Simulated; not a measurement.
# Zr16CO31 (charge −1): single-point calculation (part 1 of 3)

Zr16CO31 (defect cell, 48 atoms in the cell, total charge −1), computed with DFT PBE, scalar-relativistic, plane waves, PAW, spin-polarised.

The structure derives from a Materials Project entry.

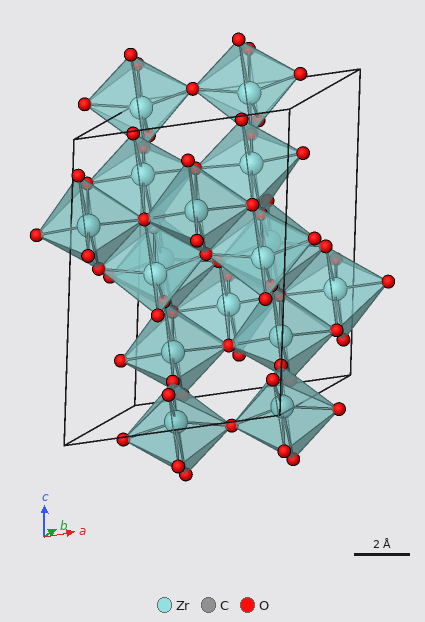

**Figure 1.** The structure as given in the input (polyhedral view of the cell of the calculation, seen slightly off an axis; polyhedra are completed across the faces of the cell).

**Results in brief**

```tsv
quantity	value
outcome	converged
electrons treated	383
free energy	−84849.9335 eV
Fermi energy	9.522 eV
gap on the k-point mesh	0.40 eV
net moment of the cell	1.00 μB
integrated absolute moment	1.11 μB
largest force (length of the vector)	2.792 eV/Å
hardware	4 threads of Arm Neoverse V1, 24 GiB of memory available, shared host
wall time	3.4 min (CPU time 13 min)
peak memory	3.6 GiB
```

**Input**
```yaml
crystal:
  lattice:
    - [1.0e-06, -7.971116, 1.0e-06]
    - [-4.558642, -1.992779, -6.744352]
    - [8.711377, -1.992779, -6.744352]
  atoms:
    - { symbol: Zr, position: [0.0522734217, 0.7927672833, 0.9951143091] }
    - { symbol: Zr, position: [0.3033426769, 0.2950579678, 0.4920530732], spin: 0.2 }
    - { symbol: Zr, position: [0.5546895078, 0.7908622367, 0.9932819771] }
    - { symbol: Zr, position: [0.8023924934, 0.295034814, 0.4954198715] }
    - { symbol: Zr, position: [0.1960278025, 0.4039634598, 0.8132727754], spin: 0.2 }
    - { symbol: Zr, position: [0.4494232158, 0.9162023428, 0.2962967643] }
    - { symbol: Zr, position: [0.6971189995, 0.4122079299, 0.7983019577] }
    - { symbol: Zr, position: [0.9444187507, 0.9169444724, 0.2976581091] }
    - { symbol: Zr, position: [0.0532968207, 0.0870326625, 0.7020109583] }
    - { symbol: Zr, position: [0.3036627097, 0.5865499387, 0.1986837993] }
    - { symbol: Zr, position: [0.5530547365, 0.0855477681, 0.7011654635] }
    - { symbol: Zr, position: [0.8038050023, 0.5853995888, 0.200553108] }
    - { symbol: Zr, position: [0.1961967512, 0.7215563055, 0.4957412647], spin: 0.2 }
    - { symbol: Zr, position: [0.4514840315, 0.2030647595, 0.006569621] }
    - { symbol: Zr, position: [0.6974147291, 0.7078297275, 0.5040880844] }
    - { symbol: Zr, position: [0.9442152734, 0.2039919139, 0.0073056953] }
    - { symbol: C, position: [0.2208491063, 0.5105376365, 0.6260052638], spin: 0.96 }
    - { symbol: O, position: [0.4790942219, -0.0014618122, 0.1183921882] }
    - { symbol: O, position: [0.7189689643, 0.5037040925, 0.6199111257] }
    - { symbol: O, position: [0.9621859501, -0.0001015129, 0.1196214941] }
    - { symbol: O, position: [0.0533580039, 0.2540027834, 0.5387573818] }
    - { symbol: O, position: [0.3031281193, 0.7523947785, 0.036978084] }
    - { symbol: O, position: [0.5513398514, 0.2522920384, 0.5381382624] }
    - { symbol: O, position: [0.804048498, 0.7458196371, 0.0369448286] }
    - { symbol: O, position: [0.1274720298, 0.6158558261, 0.8804220502] }
    - { symbol: O, position: [0.3764057847, 0.1240787078, 0.3717831504] }
    - { symbol: O, position: [0.6259210162, 0.6180689417, 0.8743513082] }
    - { symbol: O, position: [0.8764200727, 0.1221001114, 0.3757388153] }
    - { symbol: O, position: [0.0367674105, 0.6657276087, 0.1865107451] }
    - { symbol: O, position: [0.5375680317, 0.6650151237, 0.1864275914] }
    - { symbol: O, position: [0.2879789292, 0.1599678496, 0.6892947627] }
    - { symbol: O, position: [0.7860766489, 0.1689017779, 0.6865608445] }
    - { symbol: O, position: [0.2142782811, 0.8393835869, 0.3052022897] }
    - { symbol: O, position: [0.71388623, 0.8350518906, 0.3103760365] }
    - { symbol: O, position: [0.4647529552, 0.3292802985, 0.8166679563] }
    - { symbol: O, position: [0.9623640274, 0.3309089876, 0.8166586592] }
    - { symbol: O, position: [0.1207602602, 0.8836478453, 0.6229565984] }
    - { symbol: O, position: [0.3734259106, 0.3804505987, 0.1220814163] }
    - { symbol: O, position: [0.6263762825, 0.8809487815, 0.6228566189] }
    - { symbol: O, position: [0.875315903, 0.3782687391, 0.125415953] }
    - { symbol: O, position: [0.1995319418, 0.2333019591, 0.9694706467] }
    - { symbol: O, position: [0.448469116, 0.7568207877, 0.4589236] }
    - { symbol: O, position: [0.6971474241, 0.2503908352, 0.9632023638] }
    - { symbol: O, position: [0.9451898877, 0.7540629736, 0.4582786743] }
    - { symbol: O, position: [0.0270337813, 0.9963121695, 0.8799328932] }
    - { symbol: O, position: [0.2808411671, 0.4998852647, 0.3768427863] }
    - { symbol: O, position: [0.5358137761, 0.9953000321, 0.8791419048] }
    - { symbol: O, position: [0.7795119899, 0.4991677465, 0.3802711522] }
magnetization:
  spin_polarized: true
total_charge: -1
basis:
  ecutwfc: 420
  fft_grid_basis: typed
kpoints:
  mp_grid: { grid: [2, 2, 1] }
hamiltonian:
  xc: pbe
  pseudopotentials: { kind: paw }
scf:
  occupations: { method: gaussian, width: 0.05 }
output:
  forces: true
  stress: false
  eigenvalues: true
  bader: true
  write_density: true
  volumetric_format: npy
  populations: true
```

Launched with:
```bash
dft run input.yaml --threads 4 --pin off --max-ram 10240MiB --backend cpu --events-out ev --progress --plain --runs-dir out
```

**The program's output**
```
Engine: dft, aarch64-unknown-linux-gnu
Pseudopotentials: kind: paw
Pseudopotential: Zr, paw, valence charge 12, recommended cutoff 420 eV (normal), Zr.paw
Pseudopotential: C, paw, valence charge 4, recommended cutoff 420 eV (normal), C.paw
Pseudopotential: O, paw, valence charge 6, recommended cutoff 420 eV (normal), O.paw
Functional definition: PBE
  parameter kappa = 0.804
  parameter beta = 0.06672455060314922
  exchange = pbe_x(kappa = kappa, mu = beta*pi^2/3)
  correlation = pbe_c(beta = beta)
Crystal: 48 atoms, lattice volume = 713.396 Å³
Basis set: ecut = 420 eV, 13895 PW (Γ), exchange–correlation on 108×120×150 points (8 copies of the dense FFT grid, shifted against one another)
Bands: 241, of which v1, the nominal top of the filled ones, is band 192 counted from 1 (191 counted from 0)
Symmetry: 1 space group operations
Space group: P1 (ITA 1), of the structure as read, at distance tolerance 8.9e-5 Å
Magnetic group: BNS 1.1 (UNI 1), of the structure as read, at distance tolerance 8.9e-5 Å
k-points: 4
Non-local potential: Zr, projectors of the file, l = 0: 3, l = 1: 2, l = 2: 2, l = 3: 2
Non-local potential: C, projectors of the file, l = 0: 2, l = 1: 2, l = 2: 1
Non-local potential: O, projectors of the file, l = 0: 2, l = 1: 2, l = 2: 1
PAW form: soft (Blöchl's): semilocal exchange-correlation on the pseudo side does not see the compensation charge
PAW one-centre angular grid: Zr, 590 points (default); XC on 64 Gauss nodes
PAW one-centre angular grid: C, 110 points (default); XC on 64 Gauss nodes
PAW one-centre angular grid: O, 110 points (default); XC on 64 Gauss nodes
Initial density: superposition of atomic densities (chi_scale 0.1, normalization cell, long waves kept (reshape's long-wave potential 0.27 eV rms))
Starting moments: Σ|m| = 1.56 μB on 4 of 48 sites
Initial wavefunctions: pseudopotential atomic-orbital guess
Functional: x = pbe(κ = 0.804, μ = 0.2195149727645171), c = pbe(β = 0.06672455060314922)
SCF iter   1: F=—  HF=-84851.242725 eV  |F-HF|=—  |Δ(HF+E_count)|=         —  Δρ=2.82e-2 (↑2.66e-2 ↓2.82e-2)  dr2=3.10e1  dr2_m=1.46e-1  M=1.000 μB ∫|m|=1.072 μB  β_m=0.30  ethr=3.10e-3  ⟨swp⟩=5.0  Hψ=7188  notcnv=0  defer=95
Mixer restart at iter 1: flushing history
preconditioner: auto → Resta (q_TF=auto, 2.460 Å⁻¹)  ε∞=5.0  [insulator: Δε(μ)=0.166 eV  Ē_g=11.061 eV  σ=0.050 eV  W_gap=0.98  n_scr=170 (ndim 8)  ℏωp=22.2 eV  f_vac=0.044  D(μ)=0.90/eV (n_scr^D=0)  ε∞_Penn≈5.0]
spin=Collinear: Resta preconditioning applied to the charge; magnetization (m = ρ↑ − ρ↓) channel mixes plain (no charge-response kernel on spin).
SCF iter   2: F=—  HF=-84851.005756 eV  |F-HF|=—  |Δ(HF+E_count)|=   2.37e-1  Δρ=2.05e-2 (↑1.92e-2 ↓2.05e-2)  dr2=1.70e1  dr2_m=7.36e-2  M=1.000 μB ∫|m|=1.076 μB  β_m=0.64  ethr=3.10e-3  ⟨swp⟩=2.0  Hψ=3049  notcnv=0  defer=343
SCF iter   3: F=—  HF=-84849.879904 eV  |F-HF|=—  |Δ(HF+E_count)|=    1.13e0  Δρ=8.28e-3 (↑8.28e-3 ↓8.03e-3)  dr2=2.38e0  dr2_m=2.96e-3  M=1.000 μB ∫|m|=1.168 μB  β_m=0.59  ethr=3.10e-3  ⟨swp⟩=2.8  Hψ=3082  notcnv=0  defer=331
SCF iter   4: F=—  HF=-84849.618137 eV  |F-HF|=—  |Δ(HF+E_count)|=   2.62e-1  Δρ=3.52e-3 (↑3.52e-3 ↓3.00e-3)  dr2=3.81e-1  dr2_m=2.06e-3  M=1.000 μB ∫|m|=1.119 μB  β_m=0.80  ethr=6.21e-4  ⟨swp⟩=2.5  Hψ=3135  notcnv=0  defer=322
SCF iter   5: F=—  HF=-84849.827319 eV  |F-HF|=—  |Δ(HF+E_count)|=   2.09e-1  Δρ=2.51e-3 (↑2.51e-3 ↓2.21e-3)  dr2=2.17e-1  dr2_m=9.66e-4  M=1.000 μB ∫|m|=1.104 μB  β_m=0.68  ethr=9.94e-5  ⟨swp⟩=3.4  Hψ=3158  notcnv=0  defer=306
SCF iter   6: F=—  HF=-84849.900780 eV  |F-HF|=—  |Δ(HF+E_count)|=   7.35e-2  Δρ=8.41e-4 (↑8.41e-4 ↓7.32e-4)  dr2=2.87e-2  dr2_m=1.30e-4  M=1.000 μB ∫|m|=1.106 μB  β_m=0.84  ethr=5.65e-5  ⟨swp⟩=2.0  Hψ=2917  notcnv=0  defer=306
SCF iter   7: F=—  HF=-84849.925370 eV  |F-HF|=—  |Δ(HF+E_count)|=   2.46e-2  Δρ=7.48e-4 (↑7.48e-4 ↓7.30e-4)  dr2=1.63e-2  dr2_m=3.79e-5  M=1.000 μB ∫|m|=1.106 μB  β_m=0.72  ethr=7.50e-6  ⟨swp⟩=3.0  Hψ=2933  notcnv=0  defer=306
SCF iter   8: F=—  HF=-84849.930826 eV  |F-HF|=—  |Δ(HF+E_count)|=   5.46e-3  Δρ=1.86e-4 (↑1.73e-4 ↓1.86e-4)  dr2=1.31e-3  dr2_m=1.65e-5  M=1.000 μB ∫|m|=1.105 μB  β_m=0.86  ethr=4.26e-6  ⟨swp⟩=2.0  Hψ=2920  notcnv=0  defer=306
SCF iter   9: F=—  HF=-84849.933216 eV  |F-HF|=—  |Δ(HF+E_count)|=   2.39e-3  Δρ=1.20e-4 (↑1.04e-4 ↓1.20e-4)  dr2=2.94e-4  dr2_m=8.68e-6  M=1.000 μB ∫|m|=1.105 μB  β_m=0.79  ethr=3.42e-7  ⟨swp⟩=3.0  Hψ=2994  notcnv=0  defer=306
SCF iter  10: F=—  HF=-84849.933338 eV  |F-HF|=—  |Δ(HF+E_count)|=   1.22e-4  Δρ=7.76e-5 (↑4.53e-5 ↓7.76e-5)  dr2=8.16e-5  dr2_m=8.32e-6  M=1.000 μB ∫|m|=1.105 μB  β_m=0.89  ethr=7.67e-8  ⟨swp⟩=2.0  Hψ=2948  notcnv=0  defer=306
SCF iter  11: F=—  HF=-84849.933408 eV  |F-HF|=—  |Δ(HF+E_count)|=   6.99e-5  Δρ=4.92e-5 (↑1.66e-5 ↓4.92e-5)  dr2=2.12e-5  dr2_m=4.66e-6  M=1.000 μB ∫|m|=1.105 μB  β_m=0.94  ethr=2.13e-8  ⟨swp⟩=2.5  Hψ=3004  notcnv=0  defer=306
SCF iter  12: F=—  HF=-84849.933429 eV  |F-HF|=—  |Δ(HF+E_count)|=   2.14e-5  Δρ=4.41e-5 (↑2.16e-5 ↓4.41e-5)  dr2=2.08e-5  dr2_m=2.98e-6  M=1.000 μB ∫|m|=1.105 μB  β_m=0.97  ethr=5.53e-9  ⟨swp⟩=3.0  Hψ=3574  notcnv=0  defer=306
SCF iter  13: F=—  HF=-84849.933440 eV  |F-HF|=—  |Δ(HF+E_count)|=   1.08e-5  Δρ=3.77e-5 (↑2.40e-5 ↓3.77e-5)  dr2=1.91e-5  dr2_m=1.66e-6  M=1.000 μB ∫|m|=1.106 μB  β_m=0.95  ethr=5.43e-9  ⟨swp⟩=3.0  Hψ=3958  notcnv=0  defer=306
SCF iter  14: F=—  HF=-84849.933452 eV  |F-HF|=—  |Δ(HF+E_count)|=   1.16e-5  Δρ=1.95e-5 (↑8.80e-6 ↓1.95e-5)  dr2=4.54e-6  dr2_m=6.09e-7  M=1.000 μB ∫|m|=1.106 μB  β_m=0.97  ethr=4.99e-9  ⟨swp⟩=3.0  Hψ=4128  notcnv=0  defer=306
SCF iter  15: F=—  HF=-84849.933461 eV  |F-HF|=—  |Δ(HF+E_count)|=   9.62e-6  Δρ=1.16e-5 (↑8.77e-6 ↓1.16e-5)  dr2=2.53e-6  dr2_m=1.15e-7  M=1.000 μB ∫|m|=1.106 μB  β_m=0.93  ethr=1.18e-9  ⟨swp⟩=3.5  Hψ=4140  notcnv=0  defer=306
SCF iter  16: F=—  HF=-84849.933464 eV  |F-HF|=—  |Δ(HF+E_count)|=   2.15e-6  Δρ=9.03e-6 (↑8.78e-6 ↓9.03e-6)  dr2=1.88e-6  dr2_m=9.80e-9  M=1.000 μB ∫|m|=1.106 μB  β_m=0.74  ethr=6.60e-10  ⟨swp⟩=3.5  Hψ=4132  notcnv=0  defer=306
SCF iter  17: F=—  HF=-84849.933463 eV  |F-HF|=—  |Δ(HF+E_count)|=   4.21e-7  Δρ=2.65e-6 (↑2.30e-6 ↓2.65e-6)  dr2=1.93e-7  dr2_m=5.87e-9  M=1.000 μB ∫|m|=1.106 μB  β_m=0.84  ethr=4.91e-10  ⟨swp⟩=2.0  Hψ=2900  notcnv=0  defer=306
SCF iter  18: F=-84849.933463 eV  HF=-84849.933463 eV  |F-HF|=3.51e-9  |Δ(HF+E_count)|=   2.60e-7  Δρ=1.78e-6 (↑1.68e-6 ↓1.78e-6)  dr2=7.86e-8  dr2_m=5.74e-10  M=1.000 μB ∫|m|=1.106 μB  ethr=2.61e-11  ⟨swp⟩=11.5  Hψ=10158  notcnv=0
SCF 1 converged in 18 iterations: F = -84849.933463 eV  dr2 = 7.86e-8
  greatest PAW one-centre occupation: 0.996 electrons in one spin orbital (limit 2), on the Zr atom at site 4 (counted from 0), in its partial waves of l = 0
```

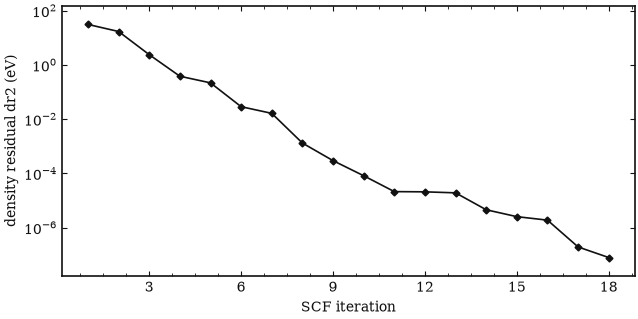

**Figure 2.** Convergence of the self-consistent field: density residual dr2 against the SCF iteration. The residual falls at every step.

```
SCF converged after 18 iterations
Magnetization: 1.0000 μB (192.0000 up, 191.0000 down)
Absolute magnetization: 1.1113 μB (∫|ρ↑−ρ↓|, with the PAW one-centre terms)
Spin contamination: 0.0055 ħ² per cell (⟨S²⟩ above its minimum at these occupations)
Per-site moments (μB) at R_I (Å): [(0.0021908791681330025, 0.815172756644771), (0.03185519723149284, 0.8177913862284867), (-5.735147027577021e-5, 0.8180482815837676), (-0.00023976586646835653, 0.820802777305288), (0.001842361208461392, 0.7920636090219088), (0.0030960893536453333, 0.7973874393111102), (-0.0004216765316535409, 0.7925084641579795), (-4.250782396146648e-5, 0.7950220459844836), (0.0016038322796013231, 0.7919604417994279), (0.0003404244298797891, 0.7944704173877918), (8.880753680149509e-5, 0.7938631486280432), (6.216709002247192e-6, 0.7943282373691738), (0.004157299856760127, 0.8192183492767492), (-0.00021332955213020126, 0.8190764458698832), (-0.0004262334781318979, 0.8183567845282332), (-3.826046520794484e-5, 0.8192786198521433), (0.4895235834466454, 0.8937271285573511), (0.0004088866527934194, 0.8277664986177833), (0.0005162770817778012, 0.8369180597078248), (7.937917445945194e-5, 0.8279112720227706), (0.001579316541443222, 0.8534113865944789), (-2.9602019038138903e-5, 0.8543473687896057), (0.005310829553293219, 0.8544037191566288), (2.7430103982245886e-5, 0.8536891031134729), (0.018142195580213166, 0.7920636090219088), (0.026186623163249396, 0.7973874393111102), (-2.6912423297340623e-5, 0.7925084641579795), (0.00031863834831762376, 0.7950220459844836), (9.008080096830281e-5, 0.8647632694942831), (0.0007990047332662368, 0.8650843645007232), (0.010827247075013384, 0.8577858577297647), (0.00013775727356233022, 0.8700984157858792), (0.007001534881372539, 0.8683772934196637), (1.0023194722885972e-5, 0.859896541902101), (-3.363303968984316e-5, 0.862114730075959), (-1.4267232864119115e-5, 0.8611063535207285), (0.015535417803237635, 0.7919604417994279), (0.0009433022114461608, 0.7944704173877918), (0.0003902512598340025, 0.7938631486280432), (8.568149547446782e-5, 0.7943282373691738), (0.005344752756110331, 0.8544706213185982), (-0.00011638866017481339, 0.8517093312473814), (-3.354204796738845e-5, 0.8469502859641148), (-0.00022954439811449833, 0.8523033043273864), (0.001582166685601916, 0.8337830726594974), (0.014244515461676894, 0.8371545717680162), (-3.909352455787197e-5, 0.8334428318163234), (2.1171900964759386e-5, 0.8351760569271283)]
Free energy (F): -84849.933463 eV
Harris-Foulkes:  -84849.933463 eV  (|F-HF|=3.51e-9)
Internal energy: -84849.933463 eV  (E = F + TS)
E sigma→0 (E₀):  -84849.933463 eV
Fermi energy:    9.521637 eV
```
